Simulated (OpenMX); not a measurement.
# Energy of NiH along an even scaling of the cell

System: NiH (Fm-3m, 2 atoms in the cell).
Method: Kohn-Sham DFT of a periodic cell, LDA-PW92, DFT+U, OpenMX 2013 LDA set (soft Fe to Zn), spin-polarised (OpenMX 3.8.5).

The 7 runs differ only in the geometry, by an even scaling of the cell at fixed fractional positions. The structure derives from a Materials Project entry.

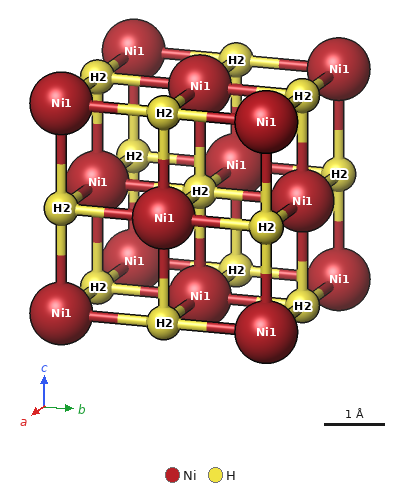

Figure 1. The structure of run 4 (ball-and-stick view of the cell 4 times as large as that of the calculation, set on its symmetry axes, seen slightly off an axis; atoms are numbered from 1 in the order of the input).

**Input of run 4**
```
System.CurrrentDirectory             ./
System.Name                          NiH
DATA.PATH                            ./DFT_DATA13
level.of.stdout                      1
level.of.fileout                     0
Species.Number                       2
<Definition.of.Atomic.Species
  Ni  Ni6.0S-s3p2d1          Ni_CA13S
  H   H6.0-s2p1              H_CA13
Definition.of.Atomic.Species>

<Hubbard.U.values
  Ni  1s 0.0 2s 0.0 3s 0.0 1p 0.0 2p 0.0 1d 8.0
  H   1s 0.0 2s 0.0 1p 0.0
Hubbard.U.values>

Atoms.Number                         2
Atoms.SpeciesAndCoordinates.Unit     AU
<Atoms.SpeciesAndCoordinates
    1  Ni    0.0000000000    0.0000000000    0.0000000000   8.500  7.500  off
    2  H     3.4745850876    3.4745850876    3.4745850876   0.500  0.500  off
Atoms.SpeciesAndCoordinates>

Atoms.UnitVectors.Unit               AU
<Atoms.UnitVectors
     0.0000000000    3.4745850876    3.4745850876
     3.4745850876    0.0000000000    3.4745850876
     3.4745850876    3.4745850876    0.0000000000
Atoms.UnitVectors>

scf.XcType                           LSDA-PW
scf.SpinPolarization                 on
scf.Hubbard.U                        on
scf.Hubbard.Occupation               dual
scf.ElectronicTemperature            580.226
scf.energycutoff                     500.0
scf.maxIter                          120
scf.EigenvalueSolver                 band
scf.Kgrid                            7 7 7
scf.Mixing.Type                      rmm-diis
scf.Init.Mixing.Weight               0.01
scf.Min.Mixing.Weight                0.001
scf.Max.Mixing.Weight                0.2
scf.Mixing.History                   8
scf.Mixing.StartPulay                20
scf.criterion                        1.0e-7
MD.Type                              nomd
```

Command:
```bash
openmx NiH.dat -nt 1 > NiH.std
```

Lattice vectors (Å) and fractional positions of run 4:
```
   0.000000    1.838671    1.838671
   1.838671    0.000000    1.838671
   1.838671    1.838671    0.000000
Ni  0.000000  0.000000  0.000000
H   0.500000  0.500000  0.500000
```

Run 5 has the same physical settings and fractional positions; its lattice vectors (Å) are:
```
   0.000000    1.850848    1.850848
   1.850848    0.000000    1.850848
   1.850848    1.850848    0.000000
```

**Results, with one run withheld**

| run | volume per atom (Å³) | free energy per atom, from the lowest run given (meV) |
| --- | --- | --- |
| 1 | 5.843 | 23.21 |
| 2 | 5.967 | 11.34 |
| 3 | 6.092 | 3.66 |
| 4 | 6.216 | 0.00 |
| 5 | 6.340 | ? |
| 6 | 6.465 | 2.67 |
| 7 | 6.589 | 8.45 |

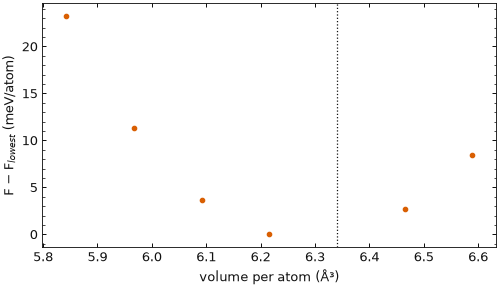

Figure 2. Free energy per atom of the runs given; the dotted line marks run 5.

What should run 5 give?

A cubic polynomial in V^(−2/3) (the Birch–Murnaghan form), fitted to the 6 runs given, misses them by at most 0.03 meV per atom. With x = V^(−2/3) − 0.29675 Å⁻², it reads F = 0.53881 + 696.56 x + 1.1033e+05 x² + 36877 x³ (meV per atom). At run 5 it gives −0.26 meV per atom, and the run itself gives −0.18. The fit has its minimum at 6.286 Å³ per atom, where V d²F/dV² gives 215 GPa: the bulk modulus at this level, since symmetry fixes the shape and the positions.

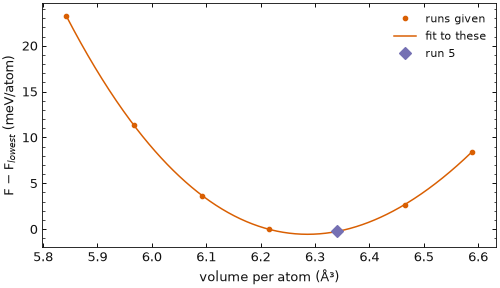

Figure 3. The fit and the withheld run.

**Some lines of the output (run 5)**
```
[...]
  Cell_Volume =     85.573446081873 (Bohr^3)
        Total energy (Hartree) at MD = 1
   kloop=0
   kloop=1
   kloop=171
```

Notes: With a small basis of atomic orbitals these values can differ much from converged plane-wave results.

Run times: 7 timed runs behind this (LDA-PW92+U single point; inputs of 2 atoms) needed 1.8 to 2.1 min of wall time each (median 1.9 min), on one thread of AMD EPYC 7B13 (Zen 3). The hosts were shared, so the times are rough.
